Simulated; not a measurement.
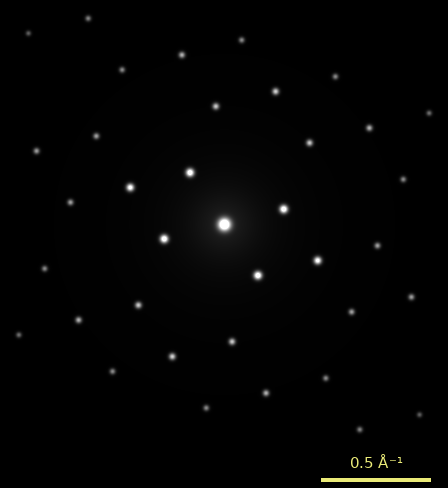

Computed electron diffraction pattern, 200 kV, single scattering only, B = 0.5 Å².

Candidate phases (model or computed cells):
A. Ni, space group Im-3m (No. 229), a = 2.76 Å
B. Nb, space group Fm-3m (No. 225), a = 4.220 Å
C. Ir, space group Fm-3m (No. 225), a = 3.81 Å
D. Al, space group Fd-3m (No. 227), a = 6.097 Å

Which candidate gives this pattern, and along which zone?

Candidate D (Al), along [110] or an equivalent direction. The spots form a centred rectangular net with both shortest vectors at d = 3.52 Å, 70.5° apart. They index as -1 1 -1 and -1 1 1; no zone of the other candidates with indices up to 3 has this net. Some points of the net are extinct or too weak to see.

Run times: 4 timed runs behind this took 3.7 to 16 s of wall time each, on 2 to 4 threads of AMD EPYC 9R45 (Zen 5), where recorded. Some hosts were shared, so the times are rough. The program was a development build.
